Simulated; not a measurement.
# AsRu (Pnma): notebook

One crystal, AsRu, is run at these levels: PBEsol; tasks: relaxation of cell and atoms.

Everything below comes from runs of the program. Logs are shortened: lines on timing, memory, paths and dates and some standing lists are left out, and cuts for length are marked.

## 1. Starting point

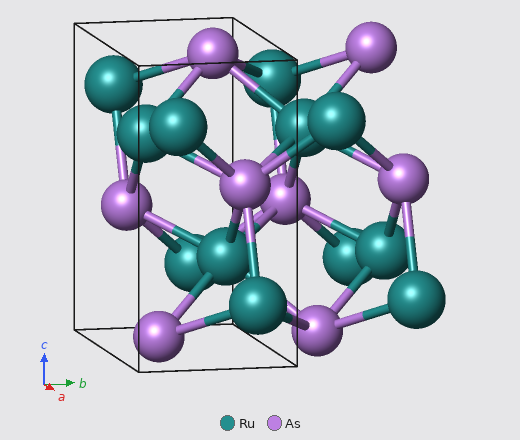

The structure, seen slightly off an axis (ruthenium teal, arsenic purple).

The cell is a database's computed one.

## 2. Relaxation of cell and atoms, PBEsol, target pressure 20 GPa, at which the enthalpy is minimised

The input, input.yaml:

```yaml
crystal:
  lattice:
    - [5.7315034, 0.0, 0.0]
    - [0.0, 3.34277818, 0.0]
    - [0.0, 0.0, 6.36869092]
  atoms:
    - { symbol: Ru, position: [0.00542911, 0.75, 0.20446356] }
    - { symbol: Ru, position: [0.99457089, 0.25, 0.79553644] }
    - { symbol: Ru, position: [0.50542911, 0.75, 0.29553644] }
    - { symbol: Ru, position: [0.49457089, 0.25, 0.70446356] }
    - { symbol: As, position: [0.80377985, 0.75, 0.56990481] }
    - { symbol: As, position: [0.19622015, 0.25, 0.43009519] }
    - { symbol: As, position: [0.30377985, 0.75, 0.93009519] }
    - { symbol: As, position: [0.69622015, 0.25, 0.06990481] }
hamiltonian:
  xc: pbesol
  pseudopotentials: { kind: paw }
kpoints:
  mp_grid: { grid: [5, 8, 4] }
scf:
  occupations: { method: fermi_dirac, width: 0.05 }
output:
  forces: true
  stress: true
  eigenvalues: true
relax:
  f_tol: 0.01
  max_steps: 40
  cell: { stress_tol: 0.05, p_target: 20.0 }
```

Potentials or basis: built-in PAW.

On the command line:

```
$ dft run input.yaml --threads 4 --pin off --max-ram 11264MiB --backend cpu --events-out ev --progress --plain --runs-dir out
```

Standard output:

```text
Warning: RAYON_NUM_THREADS=4 ignored (pool sized by the plan → 4); use --threads N
Engine: dft, aarch64-unknown-linux-gnu
Pseudopotentials: kind: paw
Pseudopotential: Ru, paw, valence charge 16, recommended cutoff 420 eV (normal), Ru.paw
Pseudopotential: As, paw, valence charge 15, recommended cutoff 420 eV (normal), As.paw
Functional definition: PBEsol
  exchange = pbesol_x
  correlation = pbesol_c
Crystal: 8 atoms, lattice volume = 122.019 Å³
Basis set: ecut = 420 eV, 2401 PW (Γ), exchange–correlation on 80×48×90 points (8 copies of the dense FFT grid, shifted against one another)
Bands: 75, of which v1, the nominal top of the filled ones, is band 62 counted from 1 (61 counted from 0)
Symmetry: 8 space group operations
Space group: Pnma (ITA 62), of the structure as read, at distance tolerance 5.0e-5 Å
k-points: 45 of 160
Non-local potential: Ru, projectors of the file, l = 0: 3, l = 1: 2, l = 2: 2, l = 3: 1
Non-local potential: As, projectors of the file, l = 0: 2, l = 1: 2, l = 2: 3, l = 3: 1
PAW form: soft (Blöchl's): semilocal exchange-correlation on the pseudo side does not see the compensation charge
PAW frozen core: Ru, regenerated for the run's functional, and the local potential with it (the file was generated under x = pbe(κ = 0.804, μ = 0.2195149727645171), c = pbe(β = 0.06672455060314922))
PAW frozen core: As, regenerated for the run's functional, and the local potential with it (the file was generated under x = pbe(κ = 0.804, μ = 0.2195149727645171), c = pbe(β = 0.06672455060314922))
PAW one-centre angular grid: Ru, 590 points (default); XC on 64 Gauss nodes
PAW one-centre angular grid: As, 590 points (default); XC on 64 Gauss nodes
Initial density: superposition of atomic densities (neutral atoms: chi_scale 0, normalization atom), corrected by the library's trained network
Initial wavefunctions: pseudopotential atomic-orbital guess
Functional: x = pbesol(κ = 0.804, μ = 0.12345679012345678), c = pbesol(β = 0.046)
SCF iter   1: F=—  HF=-42520.300491 eV  |F-HF|=—  |Δ(HF+E_count)|=         —  Δρ=6.75e-3  dr2=2.81e-2  ethr=1.77e-3  ⟨swp⟩=5.4  Hψ=11299  notcnv=0  defer=13
preconditioner: auto → Kerker (q_TF=auto, 2.736 Å⁻¹)  [metal: Δε(μ)=0.012 eV  Ē_g=7.944 eV  σ=0.050 eV  W_gap=0.06  n_scr=42 (ndim 8)  ℏωp=24.2 eV  f_vac=0.000  D(μ)=6.88/eV (n_scr^D=72)]
SCF iter   2: F=—  HF=-42520.294951 eV  |F-HF|=—  |Δ(HF+E_count)|=   5.54e-3  Δρ=3.30e-3  dr2=7.21e-3  ethr=2.27e-5  ⟨swp⟩=2.9  Hψ=7158  notcnv=0  defer=117
SCF iter   3: F=—  HF=-42520.293465 eV  |F-HF|=—  |Δ(HF+E_count)|=   1.49e-3  Δρ=8.17e-4  dr2=9.16e-4  ethr=5.81e-6  ⟨swp⟩=2.2  Hψ=4570  notcnv=0  defer=117
SCF iter   4: F=—  HF=-42520.293297 eV  |F-HF|=—  |Δ(HF+E_count)|=   1.67e-4  Δρ=3.41e-4  dr2=2.08e-4  ethr=7.39e-7  ⟨swp⟩=2.0  Hψ=4725  notcnv=0  defer=117
SCF iter   5: F=—  HF=-42520.293246 eV  |F-HF|=—  |Δ(HF+E_count)|=   5.14e-5  Δρ=7.80e-5  dr2=6.04e-6  ethr=1.68e-7  ⟨swp⟩=2.0  Hψ=4304  notcnv=0  defer=117
SCF iter   6: F=—  HF=-42520.293288 eV  |F-HF|=—  |Δ(HF+E_count)|=   4.25e-5  Δρ=1.84e-5  dr2=4.97e-7  ethr=4.87e-9  ⟨swp⟩=2.4  Hψ=5522  notcnv=0  defer=117
SCF iter   7: F=-42520.293288 eV  HF=-42520.293288 eV  |F-HF|=6.66e-9  |Δ(HF+E_count)|=   2.10e-9  Δρ=5.41e-6  dr2=3.55e-8  ethr=8.06e-11  ⟨swp⟩=8.5  Hψ=13508  notcnv=0
SCF 1 converged in 7 iterations: F = -42520.293288 eV  dr2 = 3.55e-8
relax step   1: F+E_penalty+E_count = -42520.29328831 eV  Δ(F+E_penalty+E_count) = +0.000e0 eV  max|allowed force component| = 1.079e-1 eV/Å  Δτ_max = 0.0000 Å  P = -4.109 GPa  Ω = 122.019 Å³  (7 SCF iters, dr2 threshold 1.00e-7 eV, accepted)
Crystal: 8 atoms, lattice volume = 107.382 Å³
Basis set: ecut = 420 eV, 2117 PW (Γ), exchange–correlation on 80×48×90 points (8 copies of the dense FFT grid, shifted against one another)
Initial density: handed on by an earlier stage of this run
Initial wavefunctions: those handed on with the density
iter 1 solved again at ethr=5.45e-5 eV; its pass at ethr=3.10e-3 eV (dr2=6.76e-2 eV) is discarded
SCF iter   1: F=—  HF=-42519.413208 eV  |F-HF|=—  |Δ(HF+E_count)|=         —  Δρ=1.07e-2  dr2=6.90e-2  ethr=5.45e-5  ⟨swp⟩=2.1  Hψ=15655  notcnv=0
preconditioner: auto → Kerker (q_TF=auto, 2.795 Å⁻¹)  [metal: Δε(μ)=0.008 eV  Ē_g=8.964 eV  σ=0.050 eV  W_gap=0.04  n_scr=38 (ndim 8)  ℏωp=25.8 eV  f_vac=0.000  D(μ)=6.02/eV (n_scr^D=60)]
[... 58 lines left out ...]
Initial wavefunctions: pseudopotential atomic-orbital guess (no wavefunctions were taken with the density)
iter 1 solved again at ethr=6.44e-8 eV; its pass at ethr=3.10e-3 eV (dr2=7.98e-5 eV) is discarded
SCF iter   1: F=—  HF=-42519.794171 eV  |F-HF|=—  |Δ(HF+E_count)|=         —  Δρ=2.25e-4  dr2=8.69e-6  ethr=6.44e-8  ⟨swp⟩=3.2  Hψ=20946  notcnv=0
SCF iter   2: F=—  HF=-42519.794174 eV  |F-HF|=—  |Δ(HF+E_count)|=   3.42e-6  Δρ=1.20e-4  dr2=2.70e-6  ethr=7.00e-9  ⟨swp⟩=3.0  Hψ=7068  notcnv=0
SCF iter   3: F=—  HF=-42519.794174 eV  |F-HF|=—  |Δ(HF+E_count)|=   5.28e-7  Δρ=3.40e-5  dr2=2.72e-7  ethr=2.18e-9  ⟨swp⟩=3.0  Hψ=6213  notcnv=0
SCF iter   4: F=—  HF=-42519.794174 eV  |F-HF|=—  |Δ(HF+E_count)|=   2.92e-8  Δρ=5.31e-6  dr2=2.19e-8  ethr=2.19e-10  ⟨swp⟩=2.0  Hψ=4995  notcnv=0
SCF iter   5: F=—  HF=-42519.794174 eV  |F-HF|=—  |Δ(HF+E_count)|=   9.42e-9  Δρ=1.12e-6  dr2=1.31e-9  ethr=1.77e-11  ⟨swp⟩=2.0  Hψ=5354  notcnv=0
SCF iter   6: F=-42519.794174 eV  HF=-42519.794174 eV  |F-HF|=7.28e-12  |Δ(HF+E_count)|=  3.93e-10  Δρ=1.43e-7  dr2=2.67e-11  ethr=1.00e-12  ⟨swp⟩=3.0  Hψ=13325  notcnv=0
SCF 7 converged in 6 iterations: F = -42519.794174 eV  dr2 = 2.67e-11
relax step   7: F+E_penalty+E_count = -42519.79417442 eV  Δ(F+E_penalty+E_count) = +3.700e-3 eV  max|allowed force component| = 1.839e-3 eV/Å  Δτ_max = 0.0000 Å  P = +20.013 GPa  Ω = 109.539 Å³  stress off target by 1.86e-2 GPa  SCF on the basis re-selected at this cell (its energy is not comparable with the rows above)  (6 SCF iters)
basis re-selected at this cell: Δ(F+E_penalty+E_count) = +3.700e-3 eV, ΔP = +0.018 GPa vs the last step (what re-selecting the basis moved, of the pressure what is left beyond the Pulay correction that the steps carried, after the strain that the cell walked since its last selection, with what the two solves' SCF thresholds leave and, on support functions, any second-order correction that the steps lacked; it is no measure of the basis error at this ecutwfc). This SCF's stress stands 1.86e-2 GPa from its target on what of the cell is left free (relax.cell.stress_tol is 5.00e-2 GPa) and its largest allowed force component is 1.84e-3 eV/Å (relax.f_tol is 1.00e-2 eV/Å): within both
SCF converged after 6 iterations
Free energy (F): -42519.794174 eV
Harris-Foulkes:  -42519.794174 eV  (|F-HF|=7.28e-12)
Internal energy: -42519.755600 eV  (E = F + TS)
E sigma→0 (E₀):  -42519.774887 eV
Entropy (-TS):   -0.038574 eV (-4.822 meV/atom)
Fermi energy:    21.172383 eV
--- Per-component energies (eV) ---
  E_band       = -727.125898
  E_kinetic    = 2511.824705
  E_local      = -10201.345370  (includes V_loc(G=0)·N_el)
  E_nonlocal   = -1274.168235
  E_hartree    = 4757.026901
  E_xc         = -1086.476219
  E_vxc        = -1290.496377  (∫ρ·V_xc dr)
  E_paw        = -20784.436278  (= ΣΔE_a)
  E_vpaw       = 13.005902  (= ΣTr[D̂ρ^β])
  E_aug_tail   = -0.000787  (compensation charges beyond the density's cutoff)
  E_ewald      = -16447.059215
  E_core_change = 4.878899  (= ΣΔE_core)
  E_smearing   = -0.038574  (= −TS)
  E_closure    = 0.000000  (closes the sum)
  Σ components = -42519.794174   (vs F -42519.794174, Δ=0.00e0)
--- Forces (eV/Å), atoms counted from 1 ---
  atom   1  Ru    -0.00092476    -0.00000000     0.00074002
  atom   2  Ru     0.00092476     0.00000000    -0.00074002
  atom   3  Ru    -0.00092476     0.00000000    -0.00074002
  atom   4  Ru     0.00092476    -0.00000000     0.00074002
  atom   5  As    -0.00164755    -0.00000000     0.00183906
  atom   6  As     0.00164755     0.00000000    -0.00183906
  atom   7  As    -0.00164755     0.00000000    -0.00183906
  atom   8  As     0.00164755    -0.00000000     0.00183906
  max |Σ_I F_I| component: 0.00e0 eV/Å
--- Stress (GPa, compression-positive) ---
       20.018623      -0.000000       0.000000
       -0.000000      20.002053      -0.000000
        0.000000      -0.000000      20.018600
  P = ⅓ Tr σ = 20.0131 GPa (200.131 kbar)
--- Band table (eV; the first three rows and the last of 45) ---
  k-point 0: bands = ["-51.6513", "-51.6321", "-51.6227", "-51.6043", "-22.0375", "-22.0128", "-21.8368", "-21.8355", "-21.7415", "-21.6774", "-21.6684", "-21.6669", "-21.6385", "-21.6308", "-21.6209", "-21.5869", "-15.5290", "-15.5241", "-15.5190", "-15.5129", "-15.5038", "-15.5030", "-15.4826", "-15.4820", "-15.4625", "-15.4570", "-15.4551", "-15.4535", "-15.4533", "-15.4528", "-15.4526", "-15.4485", "-15.4429", "-15.4362", "-15.4329", "-15.4290", "5.6162", "7.5262", "8.6551", "9.3923", "12.9627", "13.2636", "14.9774", "15.3792", "15.9072", "16.0349", "16.3326", "16.3845", "16.6579", "16.8053", "17.6221", "18.1886", "18.3806", "18.4016", "18.4408", "18.6387", "19.1318", "19.6584", "20.1058", "20.1237", "20.2384", "20.5108", "20.7433", "21.3137", "22.2563", "23.1441", "23.7362", "24.0216", "24.1585", "25.5090", "26.0679", "26.6518", "27.6378", "27.7811", "27.8980"]
  k-point 1: bands = ["-51.6495", "-51.6373", "-51.6176", "-51.6060", "-22.0338", "-22.0162", "-21.8349", "-21.8339", "-21.7354", "-21.6949", "-21.6643", "-21.6568", "-21.6465", "-21.6351", "-21.6120", "-21.5903", "-15.5282", "-15.5248", "-15.5182", "-15.5139", "-15.5035", "-15.5029", "-15.4826", "-15.4822", "-15.4610", "-15.4570", "-15.4558", "-15.4532", "-15.4529", "-15.4529", "-15.4529", "-15.4518", "-15.4410", "-15.4372", "-15.4318", "-15.4292", "5.8297", "7.1310", "8.8279", "9.3094", "12.7524", "14.2804", "14.3086", "15.3403", "15.7073", "16.2989", "16.4726", "16.5553", "16.7118", "16.8327", "17.2650", "18.0788", "18.3793", "18.4535", "18.4680", "18.8289", "18.9902", "19.0817", "19.5551", "20.0144", "20.0293", "20.3168", "21.6228", "21.8857", "22.5669", "22.9537", "23.7627", "24.0466", "24.3708", "25.4112", "25.7876", "27.2866", "27.3309", "28.3080", "28.4128"]
  k-point 2: bands = ["-51.6444", "-51.6444", "-51.6108", "-51.6108", "-22.0248", "-22.0248", "-21.8326", "-21.8326", "-21.7181", "-21.7181", "-21.6571", "-21.6571", "-21.6450", "-21.6450", "-21.5995", "-21.5995", "-15.5264", "-15.5264", "-15.5161", "-15.5161", "-15.5030", "-15.5030", "-15.4825", "-15.4825", "-15.4570", "-15.4570", "-15.4566", "-15.4566", "-15.4531", "-15.4531", "-15.4528", "-15.4528", "-15.4389", "-15.4389", "-15.4302", "-15.4302", "6.4075", "6.4075", "9.0969", "9.0969", "13.2779", "13.2779", "15.3474", "15.3474", "15.9313", "15.9313", "16.5873", "16.5873", "16.7109", "16.7109", "17.4219", "17.4219", "18.3834", "18.3834", "18.7891", "18.7891", "18.9558", "18.9558", "19.2864", "19.2864", "20.1794", "20.1794", "22.3728", "22.3728", "23.0886", "23.0886", "23.2616", "23.2616", "25.3673", "25.3673", "26.4918", "26.4918", "28.0315", "28.0315", "28.5049"]
  k-point 44: bands = ["-51.6228", "-51.6228", "-51.6142", "-51.6142", "-21.9164", "-21.9164", "-21.8476", "-21.8476", "-21.8067", "-21.8067", "-21.7766", "-21.7766", "-21.6832", "-21.6832", "-21.6703", "-21.6703", "-15.5175", "-15.5175", "-15.5169", "-15.5169", "-15.4845", "-15.4845", "-15.4843", "-15.4843", "-15.4596", "-15.4596", "-15.4585", "-15.4585", "-15.4469", "-15.4469", "-15.4447", "-15.4447", "-15.4325", "-15.4325", "-15.4315", "-15.4315", "8.8089", "8.8089", "9.0653", "9.0653", "13.2050", "13.2050", "13.7529", "13.7529", "15.7575", "15.7575", "16.1771", "16.1771", "16.5373", "16.5373", "16.6292", "16.6292", "18.1029", "18.1029", "18.4059", "18.4059", "19.6257", "19.6257", "19.8573", "19.8573", "21.1891", "21.1891", "21.2453", "21.2453", "23.1458", "23.1458", "23.8567", "23.8567", "24.7785", "24.7785", "24.8660", "24.8660", "26.1785", "26.1785", "27.1615"]
--- Relaxed structure (6 steps of the walk, 6 accepted, 1 SCFs on fresh bases) ---
  F+E_penalty+E_count = -42519.79417442 eV   max|allowed force component| = 1.839e-3 eV/Å   (the final SCF, on the basis selected at the relaxed cell)
  cell:  # Å, volume = 109.5388 Å³
    - [5.61434003431929, -2.0029777312610843e-33, 3.115743137517242e-33]
    - [-1.1681944138924275e-33, 3.1207837499785915, -1.5728754499767835e-17]
    - [3.462129156018361e-33, -2.9966563909299107e-17, 6.251807071608092]
  atoms:
    - { symbol: Ru, position: [-0.0047485308377574415, 0.7499999999999999, 0.20094913366025488] }
    - { symbol: Ru, position: [1.0047485308377573, 0.24999999999999997, 0.7990508663397452] }
    - { symbol: Ru, position: [0.49525146916224266, 0.7499999999999999, 0.29905086633974515] }
    - { symbol: Ru, position: [0.5047485308377572, 0.24999999999999997, 0.7009491336602548] }
    - { symbol: As, position: [0.8069946355424656, 0.7499999999999999, 0.5620838454012582] }
    - { symbol: As, position: [0.19300536445753408, 0.24999999999999997, 0.4379161545987418] }
    - { symbol: As, position: [0.30699463554246587, 0.7499999999999999, 0.9379161545987419] }
    - { symbol: As, position: [0.6930053644575341, 0.24999999999999997, 0.062083845401258164] }
```

Wall time 55 s (4 threads of Arm Neoverse V1, shared host); peak memory 0.72 GiB.

What came out:

| Quantity | Value |
| --- | --- |
| Free energy | -42519.7942 eV |
| Relaxed volume | 13.69 Å³/atom |
| Relaxed cell | a = 5.614 Å, b = 3.121 Å, c = 6.252 Å, α = 90.00°, β = 90.00°, γ = 90.00° |
| Space group after relaxing (to 0.05 Å) | Pnma (No. 62) |
| Energy change on relaxing (the enthalpy is what falls) | +62.4 meV/atom |
| Ionic steps | 7 |
| Pressure after relaxing | 20.0 GPa |
| Band gap on the k mesh | none (metal or under the smearing width) |

Forces on the atoms (eV/Å):
```
Ru  -0.001  0.000  0.001
Ru   0.001  0.000 -0.001
Ru  -0.001  0.000 -0.001
Ru   0.001  0.000  0.001
As  -0.002  0.000  0.002
As   0.002  0.000 -0.002
As  -0.002  0.000 -0.002
As   0.002  0.000  0.002
```

Step by step:
```tsv
step	energy change (eV)	largest force (eV/Å)	volume (Å³)
1	0.0000	0.1449	122.02
2	0.8922	0.3327	107.38
3	0.4293	0.1865	110.27
4	0.5119	0.0949	109.44
5	0.4983	0.0299	109.52
6	0.4954	0.0025	109.54
7	0.4991	0.0025	109.54
```

Final structure:
```xyz
8
Lattice="5.6143 0.0000 0.0000 0.0000 3.1208 0.0000 0.0000 0.0000 6.2518" Properties=species:S:1:pos:R:3 pbc="T T T"
Ru   -0.0267    2.3406    1.2563
Ru    5.6410    0.7802    4.9955
Ru    2.7805    2.3406    1.8696
Ru    2.8338    0.7802    4.3822
As    4.5307    2.3406    3.5140
As    1.0836    0.7802    2.7378
As    1.7236    2.3406    5.8637
As    3.8908    0.7802    0.3881
```

Caveat: the plane-wave basis is chosen anew once the cell has moved, so the energies of steps on either side of that aren't comparable; the PAW data sets come from PBE, with cores solved anew for the run's functional, which leaves a small shift of forces and pressure.

## 3. Relaxation of cell and atoms, PBEsol, target pressure 30 GPa, at which the enthalpy is minimised

input.yaml, as its differences from that of step 2:

```diff
@@ -28,2 +28,2 @@
   max_steps: 40
-  cell: { stress_tol: 0.05, p_target: 20.0 }
+  cell: { stress_tol: 0.05, p_target: 30.0 }
```

Potentials or basis: built-in PAW.

On the command line:

```
$ dft run input.yaml --threads 4 --pin off --max-ram 11264MiB --backend cpu --events-out ev --progress --plain --runs-dir out
```

It took 67 s on 4 threads of Arm Neoverse V1, shared host; peak memory 0.72 GiB.

It converged, with:

* Free energy: -42519.2524 eV
* Relaxed volume: 13.26 Å³/atom
* Relaxed cell: a = 5.581 Å, b = 3.061 Å, c = 6.209 Å, α = 90.00°, β = 90.00°, γ = 90.00°
* Space group after relaxing (to 0.05 Å): Pnma (No. 62)
* Energy change on relaxing (the enthalpy is what falls): +130.1 meV/atom
* Ionic steps: 9
* Pressure after relaxing: 30.0 GPa
* Largest force after relaxing: 0.003 eV/Å
* Band gap on the k mesh: none (metal or under the smearing width)

Forces on the atoms (eV/Å):
```
Ru   0.000  0.000 -0.003
Ru   0.000  0.000  0.003
Ru   0.000  0.000  0.003
Ru   0.000  0.000 -0.003
As  -0.003  0.000 -0.001
As   0.003  0.000  0.001
As  -0.003  0.000  0.001
As   0.003  0.000 -0.001
```

Step by step:
```csv
step,energy change (eV),largest force (eV/Å),volume (Å³)
1,0.0000,0.1449,122.02
2,1.0822,0.4091,106.49
3,1.0107,0.2358,106.37
4,1.1477,0.2025,105.60
5,1.0261,0.0629,106.11
6,1.0308,0.0218,106.08
7,1.0391,0.0018,106.03
8,1.0359,0.0030,106.05
9,1.0409,0.0031,106.05
```

Final structure:
```cif
data_structure
_symmetry_space_group_name_H-M 'P 1'
_symmetry_Int_Tables_number 1
_cell_length_a 5.5808
_cell_length_b 3.0606
_cell_length_c 6.2088
_cell_angle_alpha 90.000
_cell_angle_beta 90.000
_cell_angle_gamma 90.000
_cell_volume 106.05
loop_
_atom_site_label
_atom_site_type_symbol
_atom_site_fract_x
_atom_site_fract_y
_atom_site_fract_z
_atom_site_occupancy
Ru1 Ru 0.99437 0.75000 0.20015 1
Ru2 Ru 0.00563 0.25000 0.79985 1
Ru3 Ru 0.49437 0.75000 0.29985 1
Ru4 Ru 0.50563 0.25000 0.70015 1
As1 As 0.80802 0.75000 0.56024 1
As2 As 0.19198 0.25000 0.43976 1
As3 As 0.30802 0.75000 0.93976 1
As4 As 0.69198 0.25000 0.06024 1
```

Levels at points of the mesh, in eV from the Fermi level:
| k point | band 60 | band 61 | band 62 | band 63 | band 64 | band 65 |
| --- | --- | --- | --- | --- | --- | --- |
| (0.00, 0.00, 0.00) | -1.09 | -0.98 | -0.76 | -0.38 | -0.02 | 1.11 |
| (0.00, 0.00, -0.50) | -2.07 | -1.07 | -1.07 | 1.15 | 1.15 | 1.97 |
| (0.00, -0.50, 0.00) | -1.57 | 0.15 | 0.15 | 0.27 | 0.27 | 1.20 |
| (0.00, -0.50, -0.50) | -1.61 | -0.07 | -0.07 | 0.31 | 0.31 | 1.04 |

Caveat: the plane-wave basis is chosen anew once the cell has moved, so the energies of steps on either side of that aren't comparable; the PAW data sets come from PBE, with cores solved anew for the run's functional, which leaves a small shift of forces and pressure.
